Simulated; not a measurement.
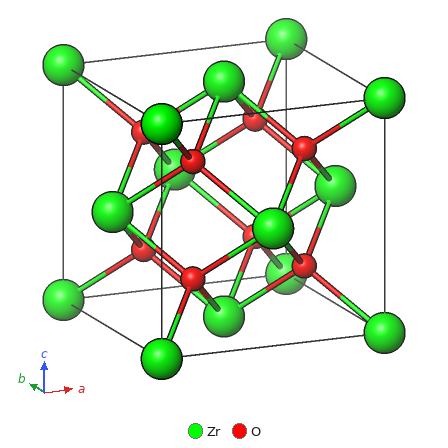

System: ZrO₂, space group Fm-3m (No. 225). The picture shows the conventional cell.

Input file:
```
crystal:
  lattice:
    - [0.0, 2.5320190116, 2.5320190116]
    - [2.5320190116, 0.0, 2.5320190116]
    - [2.5320190116, 2.5320190116, 0.0]
  atoms:
    - { symbol: Zr, position: [0.0, 0.0, 0.0] }
    - { symbol: O, position: [0.25, 0.25, 0.25] }
    - { symbol: O, position: [0.75, 0.75, 0.75] }
basis:
  ecutwfc: 420
kpoints:
  mp_grid: { grid: [8, 8, 8] }
hamiltonian:
  xc: pbesol
scf:
  occupations: { method: fixed }
output:
  eigenvalues: true
phonons:
  method: dfpt
  dielectric: true
  rigid_motions: translations
  raman: true
  eigenvectors: true
```

Run as:
```bash
dft run input.yaml --threads 1 --pin off --max-ram 4096MiB --backend cpu --events-out ev --progress --plain --runs-dir out
```

How it was computed, with an electronic-structure code: static Raman activity and infrared intensity of zone-centre phonons of an insulator with atoms at rest in the given cell, summed over the level, zero field, imaginary frequencies are negative; plane waves with PAW datasets. Level: PBEsol, no spin polarisation.

wave cutoff 420 eV; k mesh 8×8×8; occupations fixed; pressure 0 GPa.

What does the calculation give for the infrared and Raman spectrum of the zone-centre phonons?

The strongest infrared line is at 246.3 cm⁻¹, the only infrared-active level. The strongest Raman line is at 565.7 cm⁻¹, the only Raman-active level. No mode is active in both spectra, the mutual exclusion of a crystal with an inversion centre.

```tsv
frequency (cm⁻¹)	degeneracy	infrared ((D/Å)²/amu)	Raman (Å⁴/amu)
246.3	3	96.4	0
565.7	3	0	107
```

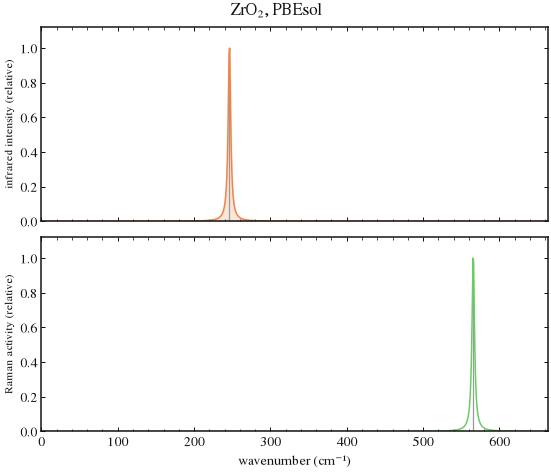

Lines are broadened by Lorentzians of 4 cm⁻¹ full width; each panel is scaled to its strongest line. These are zero-field (TO) frequencies; inactive modes don't show.

Time and hardware: a run of the PBEsol phonon calculation behind this took 6.3 min on one thread of Arm Neoverse V1, with a peak memory of 1 GiB. The host was shared, so the time is rough. The program was a development build.
